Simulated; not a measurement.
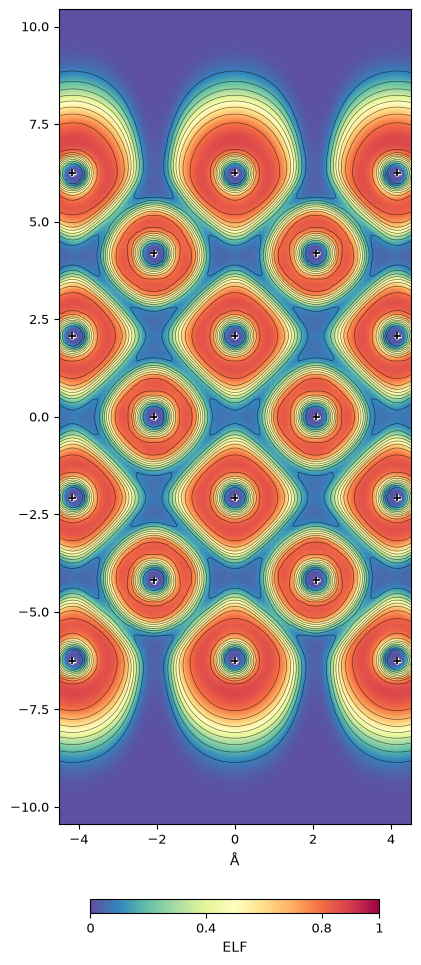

The ELF on a plane through atoms (crosses mark nuclei in the plane).

All numbers below come from DFT r2SCAN, scalar-relativistic, plane waves, PAW.

Candidates:
A. ZnO, a = 3.24 Å, b = 3.24 Å, c = 5.21 Å, α = 90.00°, β = 90.00°, γ = 120.00°. Space group P6₃mc.
B. Ga, a = 4.48 Å, b = 7.59 Å, c = 4.52 Å, α = 90.00°, β = 90.00°, γ = 90.00°. Space group Cmce.
C. LaS (slab), a = 4.16 Å, b = 5.89 Å, c = 27.49 Å, α = 90.00°, β = 90.00°, γ = 90.00°. Computed without spin polarisation.

**Which candidate gave the map?**

Candidate C: LaS on the (010) plane of the calculation cell, a cut from vacuum to vacuum, which holds S and La. La–S (2.93 Å): the ELF peaks at about 0.85 in the valence shell of S, 0.8 Å from its nucleus, and drops to about 0.15 between the two atoms; no localised pair shows between them. La–S (2.97 Å): the ELF peaks at about 0.85 in the valence shell of S, 0.8 Å from its nucleus, and drops to about 0.15 between the two atoms (no shared electron pair shows on this line).

Wall times: r2SCAN cell relaxation (2 runs, 4 atoms), 44 s to 9.4 min each; r2SCAN relaxation (14 atoms), 24 min. They ran on 2 threads of various AMD EPYC and Intel Xeon processors. The times give a sense of scale, and aren't a controlled comparison. The hosts were shared, so the times are rough. The program was a development build.
